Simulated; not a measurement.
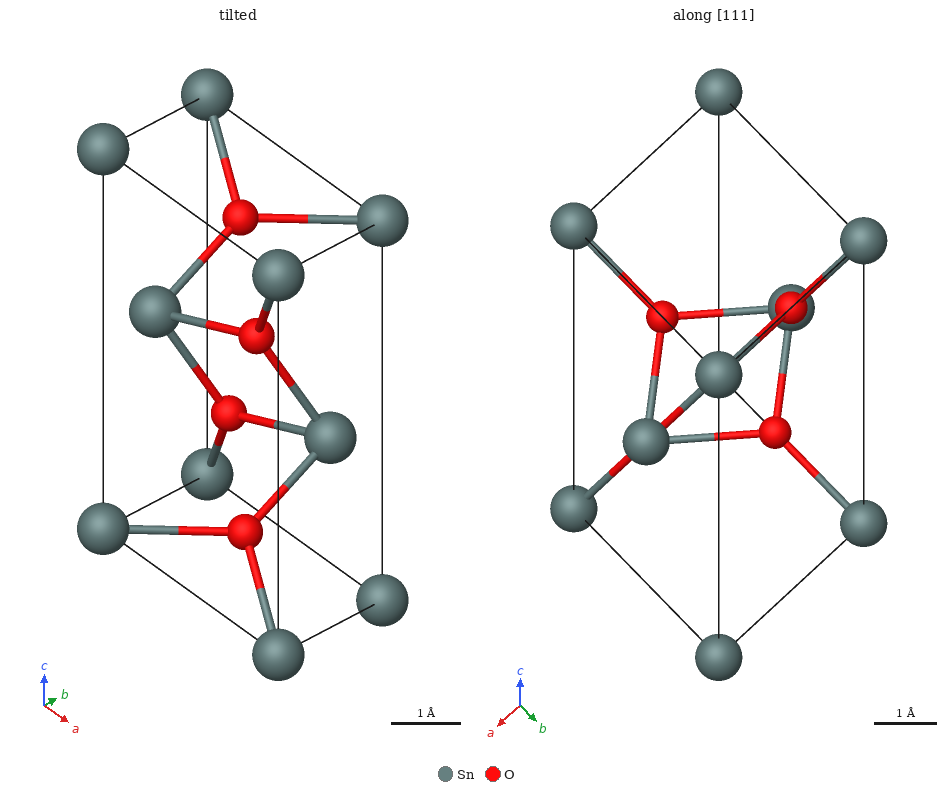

An orthographic ball-and-stick view of the structure, slightly off an axis and along [111]. The wireframe shows the conventional unit cell. Cell: a = 3.201 Å, b = 4.760 Å, c = 5.637 Å, α = 90.00°, β = 122.43°, γ = 90.00°.

Summary of the structure:

The solid is SnO₂. The space group is P2_1/c (No. 14); the lattice is primitive monoclinic. Atoms per cell: 6 (2 Sn, 4 O). Around each Sn lie six O in a distorted octahedral arrangement at about 2.0 to 2.1 Å. Around each O lie three Sn at about 2.0 to 2.1 Å. The bonds build a three-dimensional framework.

Provenance: a measured structure from the Crystallography Open Database. The cell was then strained or its atoms displaced on purpose. It was run through an electronic-structure code as a DFT input.

A run of the r2SCAN single point behind this (6 atoms in its input) needed 15 s of wall time on one thread of Intel Xeon 6975P-C (Granite Rapids), with a peak memory of 0.66 GiB. The host was shared, so the time is rough. The program was a development build.
